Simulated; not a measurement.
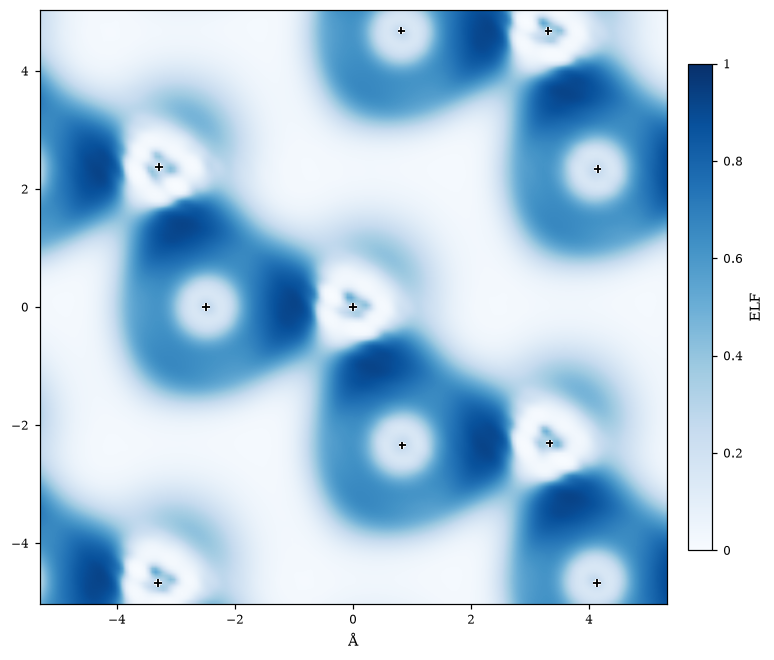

The electron localisation function on a plane through atoms (crosses mark nuclei in the plane).

These are results of DFT PBE, scalar-relativistic, plane waves, PAW, not measurements.

Candidates:
A. Ga15CuP16 (cell charge −1, with a compensating background) (cell with a defect), a = 9.54 Å, b = 9.54 Å, c = 9.54 Å, α = 109.47°, β = 109.47°, γ = 109.47°. Spin-polarised.
B. CrGa15P16 (cell charge −1, with a compensating background) (cell with a defect), a = 9.54 Å, b = 9.54 Å, c = 9.54 Å, α = 109.47°, β = 109.47°, γ = 109.47°. Spin-polarised.
C. Al15As16 (cell charge −1, with a compensating background) (cell with a defect), a = 9.92 Å, b = 9.92 Å, c = 9.92 Å, α = 109.47°, β = 109.47°, γ = 109.47°. 

> Which system is this?

Candidate C: Al15As16 on the (010) plane of the calculation cell, which holds Al and As. Al–As (2.49 Å): the ELF peaks at about 0.90 between the atoms.

Cost: 3 timed runs behind this (PBE relaxation; inputs of 31 to 32 atoms) took 30 s to 1.9 min of wall time each, on 4 threads of Arm Neoverse V1. The hosts were shared with other jobs. The program was a development build.
